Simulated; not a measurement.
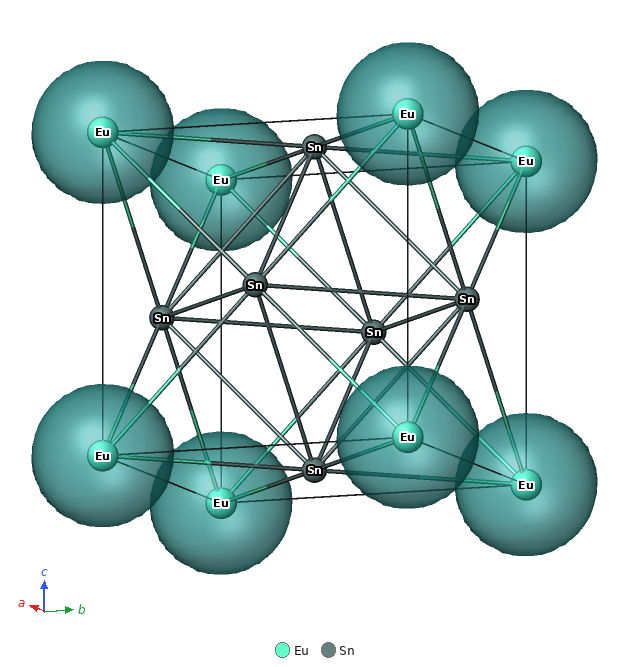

*EuSn₃. Isosurface of the spin density (up minus down) at +0.15 e/Å³ (teal), seen at an oblique angle. Sticks mark near contacts.*

Space group Pm-3m; a cell that goes back to a database of computed crystals (as listed there, or changed since), not necessarily the ambient phase; computed pressure about 12 GPa in this cell; no Hubbard U on the f states and no spin–orbit coupling; spin-polarised.

All numbers below come from DFT, LDA, PAW with the program's default frozen-core files, scalar-relativistic.

Core electrons are frozen (PAW), and the valence fields are smoothed inside the atomic spheres.

Question: Where is the spin, and how is it ordered?

Answer: The largest spin moments sit on Eu: +6.6 μB in one cell of 4 atoms: parallel main moments, as the calculation's own cell holds one site of this kind. The cell of the calculation (4 atoms) carries 6.8 μB of net spin moment.

Time and hardware: the run behind this (4 atoms in its input) took 6.6 s of wall time on 2 threads of Arm Neoverse V2, with a peak memory of 0.46 GiB. The host was shared with other jobs. The program was a development build.
